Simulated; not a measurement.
Consider TaNi3.

Space group Pmmn; not relaxed (largest force 0.8 eV/Å); spin-polarised. Spin-orbit coupling, left out here, splits and shifts the levels of such heavy elements, by tenths of an eV up to several eV.

```
CELL_PARAMETERS angstrom
4.25000 0.00000 0.00000
0.00000 5.11400 0.00000
0.00000 0.00000 4.54200
ATOMIC_POSITIONS crystal
Ta 0.00000 0.00000 0.34500
Ta 0.50000 0.50000 0.65500
Ni 0.50000 0.00000 0.65500
Ni 0.00000 0.50000 0.34500
Ni 0.00000 0.25000 0.84500
Ni 0.00000 0.75000 0.84500
Ni 0.50000 0.75000 0.15500
Ni 0.50000 0.25000 0.15500
```

Computed with DFT PBE, scalar-relativistic, plane waves, PAW.

What makes up the frontier states of this crystal?

Answer. The calculation finds no gap at the Fermi level. The states at the Fermi level: Ni 3d (60 %), Ta 5d (25 %) and Ni 4s (10 %) by Löwdin projection on a minimal orbital set; in space Ni about 80 % and Ta about 20 %.

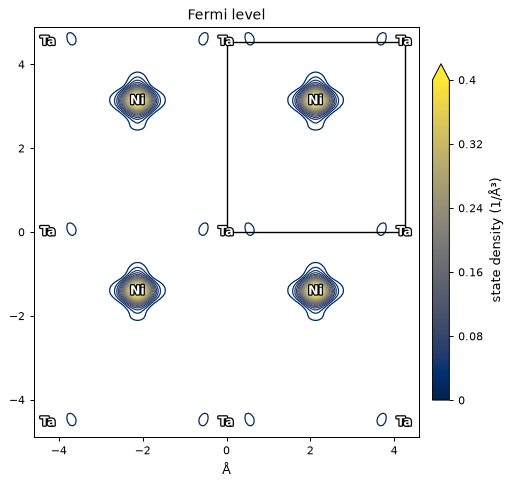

Computed densities of these states (window −0.25 to +0.25 eV about the Fermi level) on the (010) plane of the conventional cell.

In a PAW calculation such maps are meaningful between the atoms, not at the nuclei.

The run took 120 s on 2 threads of AMD EPYC 9R14 (Zen 4) (shared host), peak memory 2 GiB.
